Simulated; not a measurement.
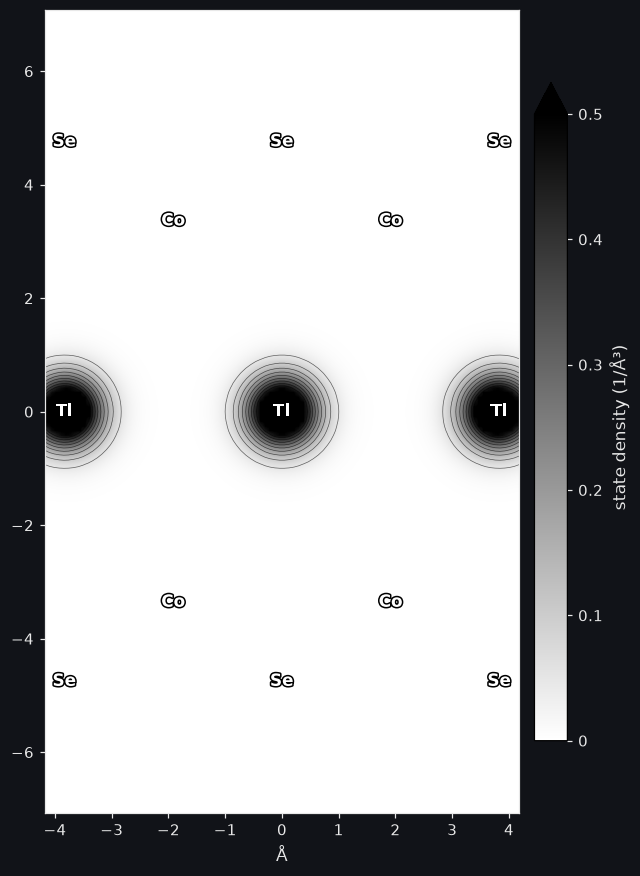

TlCo2Se2. Density of the Kohn–Sham states from −11.83 to −11.43 eV about the Fermi level (a separate group of bands), scaled to one electron a cell: a map on the (100) plane of the conventional cell.

Space group I4/mmm; not relaxed (largest force 0.7 eV/Å); spin-polarised. Net moment 2.0 μB in the 5-atom cell of the calculation; other magnetic orders weren't tried. Spin-orbit coupling, left out here, splits and shifts the levels of such heavy elements, by tenths of an eV up to several eV.

Method: DFT PBE, scalar-relativistic, plane waves, PAW.

In a PAW calculation such maps are meaningful between the atoms, not at the nuclei.

Describe these states.

Projected on a minimal set of atomic orbitals (Löwdin), they are Tl 5d (over 95 %).
- In space (atomic cells sized by Bader volumes) the density divides as Tl over 95 %, Se little and Co little.
- It nearly vanishes midway along the shortest Co–Se contact.
- It nearly vanishes midway along the shortest Co–Co contact.
- The group holds 10 electrons when full, in the cell of the calculation (5 atoms).
- Little of the density lies between the atoms' surroundings.

Cost of the run: 38 s on 2 threads of Arm Neoverse N1 (shared host), peak memory 0.73 GiB.
